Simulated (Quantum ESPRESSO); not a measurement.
System: Pt$_{3}$Al, space group Pm-3m (No. 221), 4 atoms in the cell.

```xyz
4
Lattice="3.8899 0.0000 0.0000 0.0000 3.8899 0.0000 0.0000 0.0000 3.8899" Properties=species:S:1:pos:R:3 pbc="T T T"
Pt    1.9450    0.0000    1.9450
Pt    1.9450    1.9450    0.0000
Pt    0.0000    1.9450    1.9450
Al    0.0000    0.0000    0.0000
```

Level of theory: LDA, PseudoDojo 0.4.1 SR LDA stringent, no spin polarisation, no spin-orbit coupling, 7×7×7 k mesh, 1034 eV cutoff, Fermi-Dirac smearing of 0.05 eV; code Quantum ESPRESSO 7.5.

What will the band structure look like? The path is Γ–X–M–Γ–R–X|M–R.

A metal: 5 bands cross the Fermi level along this path. Bands cross the Fermi level on every line of the path. At Γ the nearest levels lie 0.91 eV below and 0.13 eV above the Fermi level.

Spin-orbit coupling is left out, which matters for Pt. The cell is at −9 GPa in this functional. The cell comes from a database of computed structures, and whether it is the stable form of this composition wasn't checked. Bands are joined in order of energy, so crossings between the computed points show as kinks or gaps.

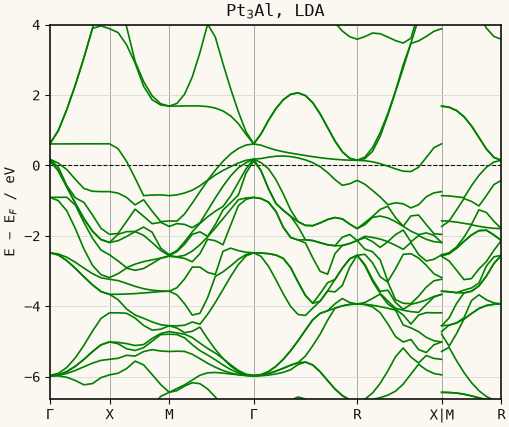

Band structure. Energies are counted from the Fermi level.

Run time: the LDA band structure behind this (4 atoms in its input) took 3.7 min on one thread of Arm Neoverse V2. The host was shared with other jobs.
